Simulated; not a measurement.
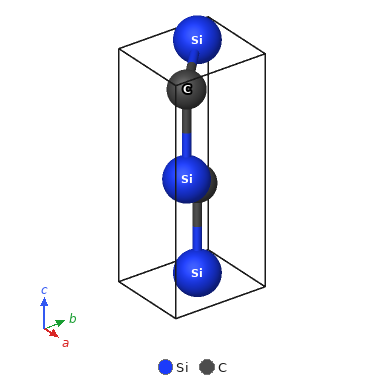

System: SiC, space group P6_3mc (No. 186). The picture shows the cell.

Starting cell:
```
CELL_PARAMETERS angstrom
3.07600 0.00000 0.00000
-1.53800 2.66389 0.00000
0.00000 0.00000 5.04800
ATOMIC_POSITIONS crystal
Si 0.33333 0.66667 0.00000
Si 0.66667 0.33333 0.50000
C 0.33333 0.66667 0.38500
C 0.66667 0.33333 0.88500
```

How it was computed, with an electronic-structure code: one atom of a crystal moved over a plane, all else fixed, by plane-wave density functional theory with PAW datasets, free energies less that of the undisturbed cell. Level: PBE, no spin polarisation.

```
       setting                                        value
   wave cutoff                                       420 eV
        k mesh                                        6×6×4
   occupations                                     Gaussian
smearing width                                      0.05 eV
       k shift                       (0, 0, 0) (mesh steps)
         start                                     as given
    moved atom                                            1
   direction 1  (0.7071, 0.7071, 0) (Cartesian unit vector)
   direction 2            (0, 0, 1) (Cartesian unit vector)
```

What does the calculation give for the map of the energy change over displacement d2 and displacement d1? The grid: displacement d2 −0.2, −0.1, 0, 0.1, 0.2 Å; displacement d1 −0.2, −0.1, 0, 0.1, 0.2 Å.

At the origin the energy is lower than all eight neighbouring grid points, so a minimum lies at or close to the given structure. The energy change is least, 0.00 eV/cell, at displacement d2 of 0 Å and displacement d1 of 0 Å, and largest, 1.17 eV/cell, at displacement d2 of −0.2 Å and displacement d1 of −0.2 Å.

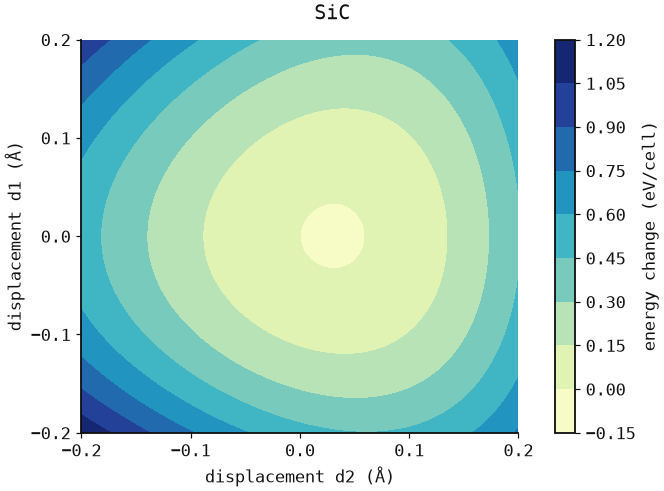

Keep in mind: coarse k mesh; reference crystal is not relaxed.

Timing: 25 of the runs behind this (PBE single point; inputs of 4 atoms) took 1.4 to 5.1 s of wall time each (median 3.9 s), on one thread of Arm Neoverse V2. Launch command: `dft run input.yaml --threads 1 --pin off --max-ram 2560MiB --backend cpu --events-out ev --progress --plain --runs-dir out`. The hosts were shared, and the program was a development build.
